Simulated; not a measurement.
Consider ZrGeS.

The calculation's input:

```
crystal:
  lattice:
    - [3.626, 0.0, 0.0]
    - [0.0, 3.626, 0.0]
    - [0.0, 0.0, 8.019]
  atoms:
    - { symbol: Zr, position: [0.0, 0.5, 0.276] }
    - { symbol: Zr, position: [0.5, 0.0, 0.724] }
    - { symbol: Ge, position: [0.0, 0.0, 0.0] }
    - { symbol: Ge, position: [0.5, 0.5, 0.0] }
    - { symbol: S, position: [0.0, 0.5, 0.622] }
    - { symbol: S, position: [0.5, 0.0, 0.378] }
basis:
  ecutwfc: 500
kpoints:
  mp_grid: { grid: [10, 10, 6] }
hamiltonian:
  xc: r2scan
scf:
  occupations: { method: gaussian, width: 0.1 }
output:
  forces: true
  stress: true
  eigenvalues: true
  populations: true
  write_density: true
  write_potential: true
  elf: true
  volumetric_format: npy
```

Run with:

```sh
dft run input.yaml --threads 1 --pin off --max-ram 2560MiB --backend cpu --events-out ev --progress --plain --runs-dir out
```

Below, planes, directions and counts refer to the conventional cell (a = 3.63 Å, b = 3.63 Å, c = 8.02 Å, α = 90.00°, β = 90.00°, γ = 90.00°).

Space group P4/nmm.

The calculation used an electronic-structure code, DFT r2SCAN, scalar-relativistic, plane waves, PAW.

**What can the converged valence pseudo-density and electron localisation function tell about the bonding?**

Zr–Ge (2.86 Å): ρ at the midpoint is about 0.28 e/Å³; the ELF peaks at about 0.65 in the valence shell of Ge, 1.2 Å from its nucleus, and is about 0.45 at the midpoint.
Zr–S (2.77 Å): ρ at the midpoint is about 0.3 e/Å³; the ELF peaks at about 0.90 in the valence shell of S, 0.8 Å from its nucleus, and is about 0.40 at the midpoint.

**Does the calculation make it a metal, or give it a gap?**

It has no gap at the Fermi level in this calculation.

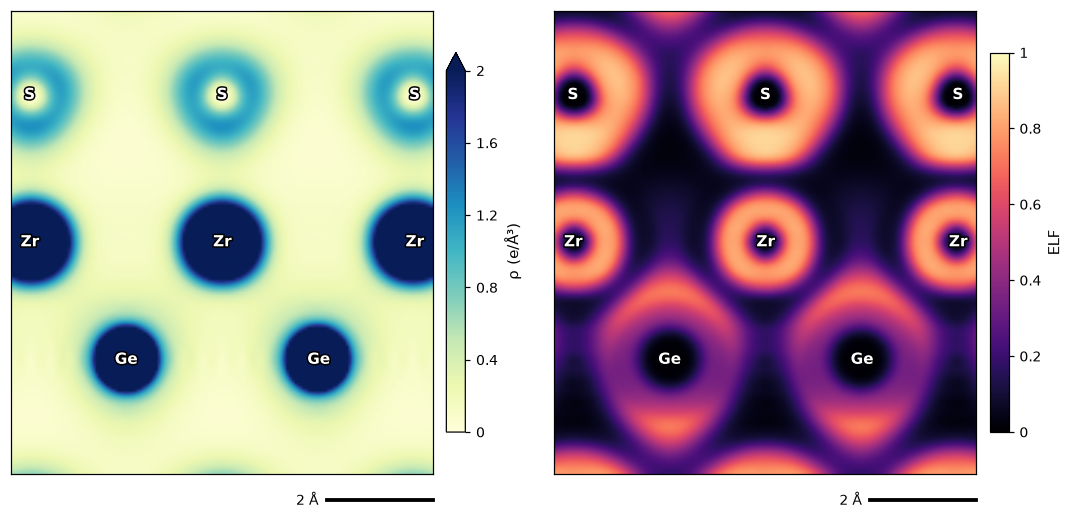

Computed valence pseudo-density and electron localisation function on the (010) plane of the conventional cell, in this order. 

In a PAW calculation such maps are meaningful between the atoms, not at the nuclei.

Cost: a run of the r2SCAN single point behind this (6 atoms in its input) took 82 s (wall time) on one thread of Arm Neoverse V1, with a peak memory of 0.74 GiB. The host was shared, so the time is rough. The program was a development build.
